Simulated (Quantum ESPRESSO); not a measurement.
## Density-of-states run of SnSb (part 3 of 3)

Continued. System: SnSb (R-3m, 2 atoms in the cell). Method: Kohn-Sham DFT of a periodic cell, PW91 with D2, PseudoDojo 0.5 SR PBE standard, no spin polarisation (Quantum ESPRESSO 7.5); cutoff 1088.45 eV, 8×8×8 k-mesh, fermi-dirac of 0.05 eV. The structure derives from an entry of the Crystallography Open Database.

Geometry of the input (Å; fractional positions):
```
2.1534  1.2433  3.5737
-2.1534  1.2433  3.5737
0.0000  -2.4865  3.5737
Sb 0.5000  0.5000  0.5000
Sn 0.0000  0.0000  0.0000
```

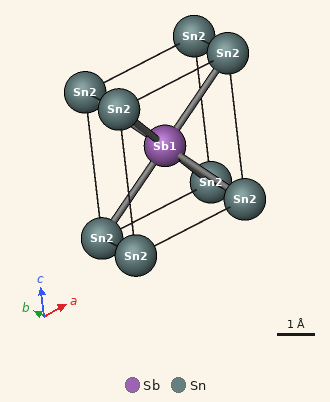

Fig. 1: The input geometry (ball-and-stick view of the reduced cell, seen slightly off an axis; atoms are numbered from 1 in the order of the input).

Log, continued
```
   -18.4269 -18.4239 -18.4149 -18.4120 -18.4098 -11.0331 -11.0157 -11.0020
   -10.9944 -10.9890   1.4031   3.3806   6.2343   7.0969  10.2154  13.2902
    15.2381  16.9681  17.5407  18.3414  21.7224  21.8471

          k = 0.7582 0.4377-0.3046 (  4697 PWs)   bands (ev):

   -18.4262 -18.4242 -18.4154 -18.4117 -18.4107 -11.0326 -11.0153 -11.0028
   -10.9935 -10.9916   0.9377   3.3478   7.1067   8.4433   9.0513  14.5131
    14.8133  15.4133  16.5717  20.1499  20.7142  21.8437

          k = 0.7582 0.2918-0.2538 (  4680 PWs)   bands (ev):

   -18.4268 -18.4239 -18.4149 -18.4121 -18.4099 -11.0330 -11.0156 -11.0018
   -10.9948 -10.9892   1.3799   3.3531   6.2828   7.1028  10.2359  13.3725
    15.2725  17.0535  17.5756  18.3317  21.6210  21.8459

          k = 0.7582 0.1459-0.2030 (  4676 PWs)   bands (ev):

   -18.4272 -18.4238 -18.4138 -18.4131 -18.4096 -11.0322 -11.0168 -10.9987
   -10.9983 -10.9878   1.6020   3.4504   6.1926   6.1965  11.4142  12.2112
    16.2005  16.2115  18.2816  18.3211  21.8420  22.7818

          k = 0.6318 0.3648-0.2030 (  4679 PWs)   bands (ev):

   -18.4271 -18.4239 -18.4155 -18.4112 -18.4100 -11.0347 -11.0140 -11.0033
   -10.9918 -10.9901   1.4589   3.4045   5.7714   8.2075   8.7875  14.8411
    14.9844  15.8054  18.3060  19.5217  19.8904  21.8455

          k = 0.0000 0.0000 0.4568 (  4675 PWs)   bands (ev):

   -18.4247 -18.4247 -18.4150 -18.4124 -18.4124 -11.0233 -11.0233 -11.0016
   -10.9956 -10.9956   0.1673   3.2770  10.1171  10.1171  11.5752  11.9513
    11.9513  12.6491  17.9902  18.8260  18.8260  21.8490

          k = 0.0000 1.0214 0.1015 (  4696 PWs)   bands (ev):

   -18.4251 -18.4242 -18.4146 -18.4122 -18.4120 -11.0244 -11.0242 -11.0005
   -10.9953 -10.9949   0.5970   2.9253   8.4041  10.0375  10.8991  11.9592
    12.7301  14.5894  17.8869  18.5948  19.8370  21.6074

          k = 0.0000 0.8754 0.1523 (  4681 PWs)   bands (ev):

   -18.4260 -18.4239 -18.4142 -18.4123 -18.4111 -11.0288 -11.0204 -10.9994
   -10.9956 -10.9927   1.1717   2.9120   6.7353   8.9765   9.7352  13.4498
    14.3030  16.8394  17.1568  18.2995  18.9004  21.8443

          k = 0.8845 0.5107-0.2538 (  4691 PWs)   bands (ev):

   -18.4249 -18.4243 -18.4146 -18.4122 -18.4116 -11.0273 -11.0223 -11.0008
   -10.9954 -10.9936   0.8398   2.6057   8.8484   9.4168  10.2535  12.6762
    13.1828  14.0380  17.6027  20.0299  20.5243  21.0538

          k = 0.8845 0.3648-0.2030 (  4686 PWs)   bands (ev):

   -18.4257 -18.4240 -18.4142 -18.4126 -18.4109 -11.0287 -11.0207 -10.9993
   -10.9967 -10.9920   1.1587   2.7414   7.6379   7.9161  11.1943  11.8801
    15.2409  15.7723  17.3856  17.7037  21.1455  21.1633

          k =-0.0000 0.0000-0.6091 (  4712 PWs)   bands (ev):

   -18.4244 -18.4244 -18.4148 -18.4119 -18.4119 -11.0253 -11.0253 -11.0015
   -10.9944 -10.9944   0.8317   2.3143  10.3349  10.3349  11.4545  11.4545
    11.8341  12.1785  19.8219  20.4758  20.6324  20.6325

     the Fermi energy is    10.3732 ev

!    total energy              =    -339.91473505 Ry
     estimated scf accuracy    <          5.6E-11 Ry
     smearing contrib. (-TS)   =      -0.00042689 Ry
     internal energy E=F+TS    =    -339.91430816 Ry

     The total energy is F=E-TS. E is the sum of the following terms:
     one-electron contribution =    -122.34431886 Ry
     hartree contribution      =      78.76137518 Ry
     xc contribution           =     -89.90635770 Ry
     ewald contribution        =    -206.35677547 Ry
     Dispersion Correction     =      -0.06823130 Ry

     convergence has been achieved in   8 iterations

     Forces acting on atoms (cartesian axes, Ry/au):

     atom    1 type  1   force =     0.00000000    0.00000000    0.00000000
     atom    2 type  2   force =     0.00000000    0.00000000    0.00000000

     Total force =     0.000000     Total SCF correction =     0.000000

     Computing stress (Cartesian axis) and pressure

          total   stress  (Ry/bohr**3)                   (kbar)     P=      -18.91
  -0.00011207  -0.00000000   0.00000000          -16.49       -0.00        0.00
   0.00000000  -0.00011207   0.00000000            0.00      -16.49        0.00
  -0.00000000   0.00000000  -0.00016150           -0.00        0.00      -23.76

=------------------------------------------------------------------------------=
   JOB DONE.
=------------------------------------------------------------------------------=
```

File pp_density.out
```
This program is part of the open-source Quantum ESPRESSO suite
     for quantum simulation of materials; please cite
         "P. Giannozzi et al., J. Phys.:Condens. Matter 21 395502 (2009);
         "P. Giannozzi et al., J. Phys.:Condens. Matter 29 465901 (2017);
         "P. Giannozzi et al., J. Chem. Phys. 152 154105 (2020);
          URL
     in publications or presentations arising from this work. More details at

     ./tmp/pwscf.save/

     IMPORTANT: XC functional enforced from input :
     Exchange-correlation= PW91
                           (   1   4   2   2   0   0   0)
     Any further DFT definition will be discarded
     Please, verify this is what you really want

     G-vector sticks info
     --------------------
     sticks:   dense  smooth     PW     G-vecs:    dense   smooth      PW
     Sum        1491    1491    435                37395    37395    6021

     Using Slab Decomposition

     Calling punch_plot, plot_num =   0
     Writing data to file  density.dat
     Reading data from file  density.dat

     Writing data to be plotted to file density.cube
     Plot Type: 3D                     Output format: Gaussian cube

=------------------------------------------------------------------------------=
   JOB DONE.
=------------------------------------------------------------------------------=
```

File pp_potential.out
```
This program is part of the open-source Quantum ESPRESSO suite
     for quantum simulation of materials; please cite
         "P. Giannozzi et al., J. Phys.:Condens. Matter 21 395502 (2009);
         "P. Giannozzi et al., J. Phys.:Condens. Matter 29 465901 (2017);
         "P. Giannozzi et al., J. Chem. Phys. 152 154105 (2020);
          URL
     in publications or presentations arising from this work. More details at

     ./tmp/pwscf.save/

     IMPORTANT: XC functional enforced from input :
     Exchange-correlation= PW91
                           (   1   4   2   2   0   0   0)
     Any further DFT definition will be discarded
     Please, verify this is what you really want

     G-vector sticks info
     --------------------
     sticks:   dense  smooth     PW     G-vecs:    dense   smooth      PW
     Sum        1491    1491    435                37395    37395    6021

     Using Slab Decomposition

     Calling punch_plot, plot_num =  11
     Writing data to file  potential.dat
     Reading data from file  potential.dat

     Writing data to be plotted to file potential.cube
     Plot Type: 3D                     Output format: Gaussian cube

=------------------------------------------------------------------------------=
   JOB DONE.
=------------------------------------------------------------------------------=
```

File pp_elf.out
```
This program is part of the open-source Quantum ESPRESSO suite
     for quantum simulation of materials; please cite
         "P. Giannozzi et al., J. Phys.:Condens. Matter 21 395502 (2009);
         "P. Giannozzi et al., J. Phys.:Condens. Matter 29 465901 (2017);
         "P. Giannozzi et al., J. Chem. Phys. 152 154105 (2020);
          URL
     in publications or presentations arising from this work. More details at

     ./tmp/pwscf.save/

     IMPORTANT: XC functional enforced from input :
     Exchange-correlation= PW91
                           (   1   4   2   2   0   0   0)
     Any further DFT definition will be discarded
     Please, verify this is what you really want

     G-vector sticks info
     --------------------
     sticks:   dense  smooth     PW     G-vecs:    dense   smooth      PW
     Sum        1491    1491    435                37395    37395    6021

     Using Slab Decomposition

     Calling punch_plot, plot_num =   8
     Message from routine do_elf_kin:
     elf/kin + US not fully implemented
     Writing data to file  elf.dat
     Reading data from file  elf.dat

     Writing data to be plotted to file elf.cube
     Plot Type: 3D                     Output format: Gaussian cube

=------------------------------------------------------------------------------=
   JOB DONE.
=------------------------------------------------------------------------------=
```

File nscf.out
```
This program is part of the open-source Quantum ESPRESSO suite
     for quantum simulation of materials; please cite
         "P. Giannozzi et al., J. Phys.:Condens. Matter 21 395502 (2009);
         "P. Giannozzi et al., J. Phys.:Condens. Matter 29 465901 (2017);
         "P. Giannozzi et al., J. Chem. Phys. 152 154105 (2020);
          URL
     in publications or presentations arising from this work. More details at

     IMPORTANT: XC functional enforced from input :
     Exchange-correlation= PW91
                           (   1   4   2   2   0   0   0)
     Any further DFT definition will be discarded
     Please, verify this is what you really want

     Atomic positions and unit cell read from directory:
     ./tmp/pwscf.save/

     Message from routine setup:
     using ibrav=0 with symmetry is DISCOURAGED, use correct ibrav instead
     [opt_tetra]  Optimized tetrahedron method is used.

     G-vector sticks info
     --------------------
     sticks:   dense  smooth     PW     G-vecs:    dense   smooth      PW
     Sum        1491    1491    439                37395    37395    6105

     Using Slab Decomposition

     bravais-lattice index     =            0
     lattice parameter (alat)  =       8.2273  a.u.
     unit-cell volume          =     387.4061 (a.u.)^3
     number of atoms/cell      =            2
     number of atomic types    =            2
     number of electrons       =        29.00
     number of Kohn-Sham states=           22
     kinetic-energy cutoff     =      80.0000  Ry
     charge density cutoff     =     320.0000  Ry
     Exchange-correlation= PW91
                           (   1   4   2   2   0   0   0)

     celldm(1)=   8.227277  celldm(2)=   0.000000  celldm(3)=   0.000000
     celldm(4)=   0.000000  celldm(5)=   0.000000  celldm(6)=   0.000000

     crystal axes: (cart. coord. in units of alat)
               a(1) = (   0.494619   0.285568   0.820855 )
               a(2) = (  -0.494619   0.285568   0.820855 )
               a(3) = (   0.000000  -0.571136   0.820855 )

     reciprocal axes: (cart. coord. in units 2 pi/alat)
               b(1) = (  1.010880  0.583632  0.406081 )
               b(2) = ( -1.010880  0.583632  0.406081 )
               b(3) = (  0.000000 -1.167264  0.406081 )

     PseudoPot. # 1 for Sb read from file:
     Sb.upf
     Pseudo is Norm-conserving + core correction, Zval = 15.0
     Generated using ONCVPSP code by D. R. Hamann
     Using radial grid of 1434 points,  6 beta functions with:
                l(1) =   0
                l(2) =   0
                l(3) =   1
                l(4) =   1
                l(5) =   2
                l(6) =   2

     PseudoPot. # 2 for Sn read from file:
     Sn.upf
     Pseudo is Norm-conserving + core correction, Zval = 14.0
     Generated using ONCVPSP code by D. R. Hamann
     Using radial grid of 1628 points,  6 beta functions with:
                l(1) =   0
                l(2) =   0
                l(3) =   1
                l(4) =   1
                l(5) =   2
                l(6) =   2

     atomic species   valence    mass     pseudopotential
     Sb               15.00   121.76000     Sb( 1.00)
     Sn               14.00   118.71000     Sn( 1.00)

     12 Sym. Ops., with inversion, found

   Cartesian axes

     site n.     atom                  positions (alat units)
         1        Sb     tau(   1) = (   0.0000000   0.0000000   1.2312829  )
         2        Sn     tau(   2) = (   0.0000000   0.0000000   0.0000000  )

     -------------------------------------------------
     Parameters for Dispersion (Grimme-D2) Correction:
     -------------------------------------------------
       atom      VdW radius       C_6

        Sb         3.555       1333.532
        Sn         3.409       1342.899

     number of k points=   189 (tetrahedron method)

     Number of k-points >= 100: set verbosity='high' to print them.

     Dense  grid:    37395 G-vectors     FFT dimensions: (  48,  48,  48)

     The potential is recalculated from file :
     ./tmp/pwscf.save/charge-density

     Starting wfcs are   18 randomized atomic wfcs +    4 random wfcs

     Band Structure Calculation
     Davidson diagonalization with overlap
     c_bands:  1 eigenvalues not converged
     c_bands:  1 eigenvalues not converged
     c_bands:  1 eigenvalues not converged

     ethr =  3.45E-11,  avg # of iterations = 60.1

     End of band structure calculation

     Number of k-points >= 100: set verbosity='high' to print the bands.

     the Fermi energy is    10.4315 ev
     (compare with:    10.3732 eV, computed in scf)

=------------------------------------------------------------------------------=
   JOB DONE.
=------------------------------------------------------------------------------=
```

Results in brief

```csv
quantity,value
outcome,converged
space group (tolerance 0.01 Å),R-3m (166)
electrons treated,29
free energy,−4624.7756 eV
Fermi energy of the self-consistent step,10.373 eV
gap on the k-point mesh,none (metallic)
pressure,−1.89 GPa
largest force (length of the vector),under 0.001 eV/Å
hardware,"1 thread of INTEL XEON PLATINUM @ 2.10GHz (Emerald Rapids), 24 GiB of memory available, shared host"
wall time,4.4 min
peak memory,0.33 GiB
```

Further notes kept with the run: potentials made for another functional; D2 scale of PBE kept for another functional. Notes on the run: eigenvalues not converged. Points of doubt noted for this run: d2 scale of pbe kept for another functional; potentials made for another functional.
